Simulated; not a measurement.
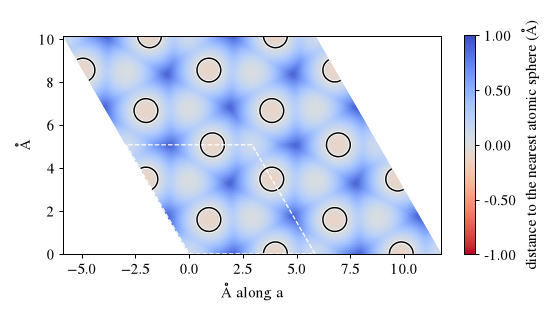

Map of the distance to the nearest atomic sphere in BiSb2 (P-62m), computed on the section z = 0.729 (parallel to a and b; the dashed line is one cell). The black line marks the spheres' surfaces; positive values are empty space; unlabelled circles belong to atoms above or below the section.

Atoms are hard spheres with covalent radii (Cordero): Sb 1.39 Å, Bi 1.48 Å.

Source of the atomic positions: coordinates from a relaxation with DFT PBE+D3(BJ), scalar-relativistic, plane waves, PAW.

```cif
data_structure
_symmetry_space_group_name_H-M 'P-62m'
_symmetry_Int_Tables_number 189
_cell_length_a 5.8595
_cell_length_b 5.8595
_cell_length_c 5.5558
_cell_angle_alpha 90.000
_cell_angle_beta 90.000
_cell_angle_gamma 120.000
_cell_volume 165.19
loop_
_atom_site_label
_atom_site_type_symbol
_atom_site_symmetry_multiplicity
_atom_site_Wyckoff_symbol
_atom_site_fract_x
_atom_site_fract_y
_atom_site_fract_z
_atom_site_occupancy
Sb1 Sb 3 g 0.00000 0.68563 0.50000 1
Bi1 Bi 2 c 0.33333 0.66667 0.00000 1
Sb2 Sb 1 a 0.00000 0.00000 0.00000 1
```

> Where is the largest hole in this section, and how large is it?

At 0.000, 0.351, 0.729 (fractional), where the distance reaches 0.95 Å; it is enclosed by 3 Sb + 2 Bi (then 1 Sb) in a square pyramidal arrangement. It is the largest hole of the crystal.

> How much of the crystal lies outside the spheres?

About 56 % of the cell's volume, and 90 % of this section's area.

> What can pass through?

The largest sphere that fits anywhere has a diameter of 1.89 Å; the largest that can travel through the crystal, about 1.1 Å.

Time and hardware: the PBE+D3(BJ) cell relaxation behind this (6 atoms in its input) took 6.4 min of wall time on one thread of Intel Xeon Platinum 8259CL (Skylake/Cascade Lake), with a peak memory of 0.67 GiB. Command: `dft run input.yaml --threads 1 --pin off --max-ram 2560MiB --backend cpu --events-out ev --progress --plain --runs-dir out`. The host was shared with other jobs. The program was a development build.
